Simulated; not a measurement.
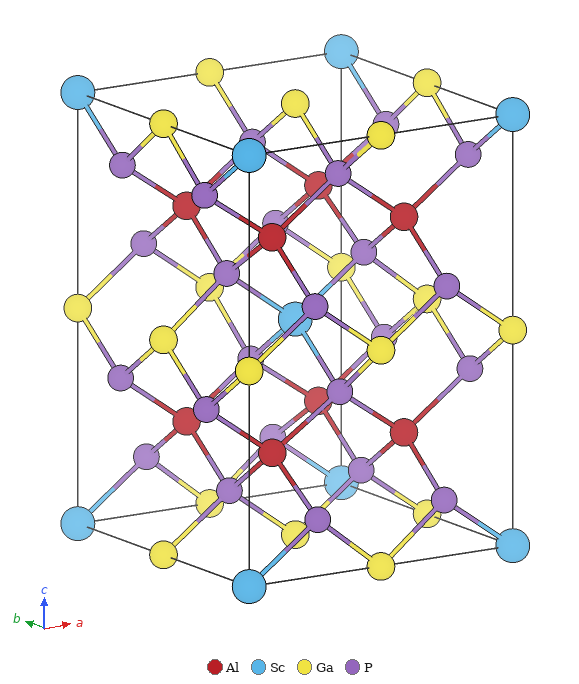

Ball-and-stick representation of a periodic structure, projected from a general direction. Thin lines show the conventional unit cell, with boundary atoms drawn in all their periodic places.

Connected in the drawing: Al–P up to 2.96 Å, Ga–P up to 2.98 Å, P–Sc up to 3.60 Å (cut-off distances).

The composition is ScAl₄Ga₃P₈.

### Describe the environment of the Sc atoms.

Four P in a tetrahedral arrangement.

### How far does the bonding extend?

The bonds build a three-dimensional framework.

Origin of the cell: a structure listed in the Materials Project, repeated into a supercell with a point defect put in. The atoms were relaxed in a fixed cell with DFT PBE, scalar-relativistic, plane waves, PAW.

Cost: the PBE relaxation behind this (16 atoms in its input) took 28 s of wall time on 4 threads of Arm Neoverse V2, with a peak memory of 0.92 GiB. The host was shared, so the time is rough. The program was a development build.
